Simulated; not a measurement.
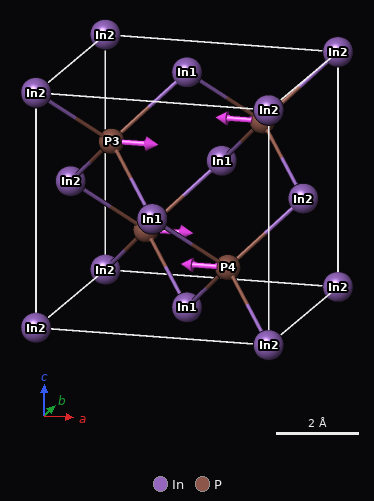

Lattice vibrations of solid InP, at the zone centre of a doubled cell. The levels lie at 66 (×2), 170, 284 (×3), 299 (×2), 306 cm⁻¹. One mode is drawn. Displacements are drawn as pink arrows; their common scale and sign are arbitrary. Style: ball-and-stick. Shown: the conventional cell (2 times the calculation's cell), slightly off an axis. Lengths and directions refer to the drawn axes.

Computed with DFT PBE, scalar-relativistic, plane waves, PAW. Settings: plane-wave cutoff 420 eV; k-point mesh 8 × 8 × 6; occupations gaussian; smearing width 0.05 eV; no spin polarisation.

Frequencies are those without the non-analytic (LO–TO) term.

To which level does it belong?

Answer. The level at 306 cm⁻¹. This is a non-degenerate mode, the highest level (the three translations aside). The In atoms stay at rest; atoms of one kind move against one another, with no net shift of their sublattice. It changes sign from one half of the doubled cell to the other: it belongs to the zone boundary, q = (0, 1/2, 1/2) in the reciprocal vectors of the undoubled cell.

Timing: the PBE phonon run behind this needed 48 s on 2 threads of Intel Xeon at 2.7 GHz, with a peak memory of 0.7 GiB. Launch command: `dft run input.yaml --threads 2 --pin off --max-ram 5120MiB --backend cpu --events-out ev --progress --plain --runs-dir out`. The host was shared, so the time is rough. The program was a development build.
